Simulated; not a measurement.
The coordinates of a crystal:

```
CELL_PARAMETERS angstrom
4.57698 0.00000 0.00000
0.00000 4.57698 0.00000
0.00000 0.00000 4.57698
ATOMIC_POSITIONS crystal
Al 0.00000 0.00000 0.00000
Ga 0.50000 0.50000 0.00000
Ga 0.50000 0.00000 0.50000
Ga 0.00000 0.50000 0.50000
N 0.75535 0.75535 0.24465
N 0.75535 0.24465 0.75535
N 0.24465 0.75535 0.75535
N 0.24465 0.24465 0.24465
```

### What crystal do these data define?

Formula: AlGa3N4. It belongs to space group P-43m (No. 215) and has a primitive cubic lattice. In the cell are 1 Al, 3 Ga, 4 N, which makes 1 formula unit. Al is linked to four N in a tetrahedral arrangement at 1.94 Å. Each Ga atom is coordinated by four N in a tetrahedral arrangement at 2.00 Å. N bonds to three Ga and one Al in a tetrahedral arrangement (2.00 Å to Ga, 1.94 Å to Al). The bonds build a three-dimensional framework.

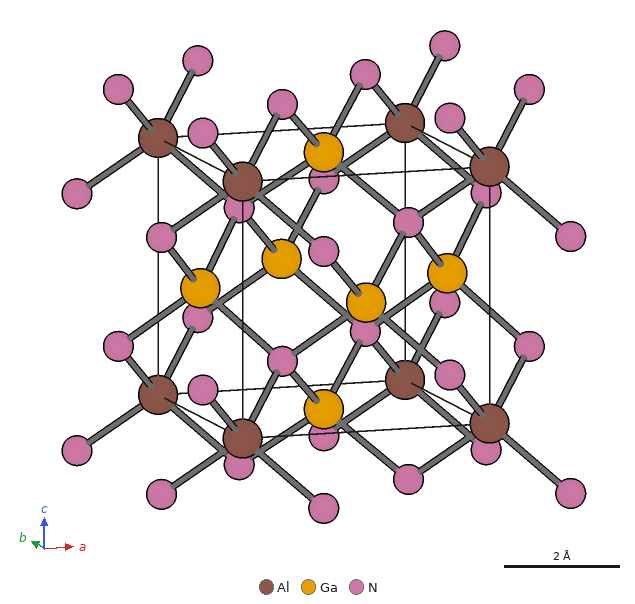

Structure drawing (ball-and-stick), viewed slightly off an axis. The lines enclose the conventional unit cell; boundary atoms appear with their images. Some atoms of the next cells are drawn as well. Colours: aluminium brown, gallium orange, nitrogen pink.

The cell started as a structure listed in the Materials Project. The cell was then strained or its atoms displaced on purpose. It was run through an electronic-structure code as a DFT input.

At this level of theory the run's own cell isn't at rest (stretched, at -13 GPa), so its distances can differ from those at equilibrium, the more so the softer the solid.

The r2SCAN single point behind this (8 atoms in its input) took 7 s of wall time on 2 threads of Arm Neoverse V2, with a peak memory of 0.52 GiB. Launch command: `dft run input.yaml --threads 2 --pin off --max-ram 5120MiB --backend cpu --events-out ev --progress --plain --runs-dir out`. The host was shared, and the program was a development build.
